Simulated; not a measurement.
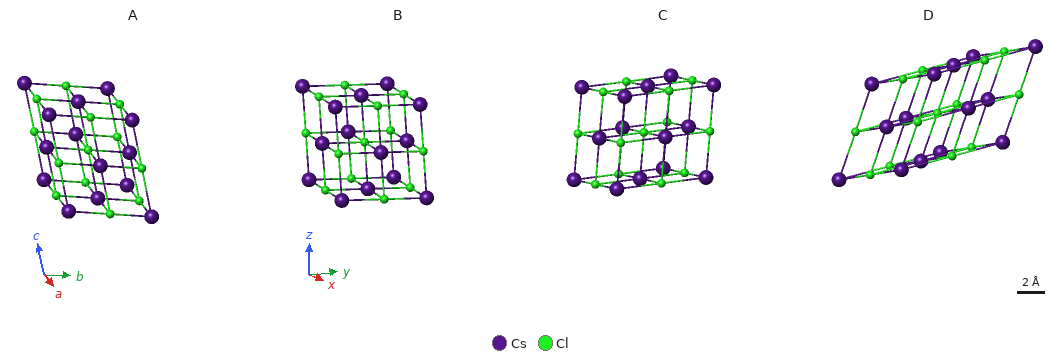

A scan of crystalline CsCl (Fm-3m) along one coordinate. x, y and z are the Cartesian axes of the input. Style: ball-and-stick. Shown: the conventional cell (4 times the calculation's cell), slightly off an axis. Lengths and directions refer to the drawn axes.

These are results of DFT r2SCAN, scalar-relativistic, plane waves, PAW, not measurements. Set-up: plane-wave cutoff 500 eV; k-point mesh 6 × 6 × 6; occupations gaussian; smearing width 0.05 eV; no spin polarisation. Energies (free energies at the smearing named) are counted from the cell as listed in its source, which wasn't relaxed.

Which coordinate changes from frame to frame?

Answer. The ratio of the cell's length along [111] to its lengths across, counted as 1 for the reference, is changed at fixed volume (a trigonal path), with the atoms kept at their fractional coordinates. In the frames the relative ratio is 0.60 (A), 0.85 (B), 1.20 (C), 2.00 (D). Their energies are 56 meV/atom, 12 meV/atom, 27 meV/atom, 832 meV/atom.

Time and hardware: 11 of the runs behind this (r2SCAN single point; inputs of 2 atoms) took 4.1 to 7.5 s of wall time each (median 6.3 s), on one thread of Arm Neoverse V1 or Intel Xeon Platinum 8259CL (Skylake/Cascade Lake). The hosts were shared, so the times are rough. The program was a development build.
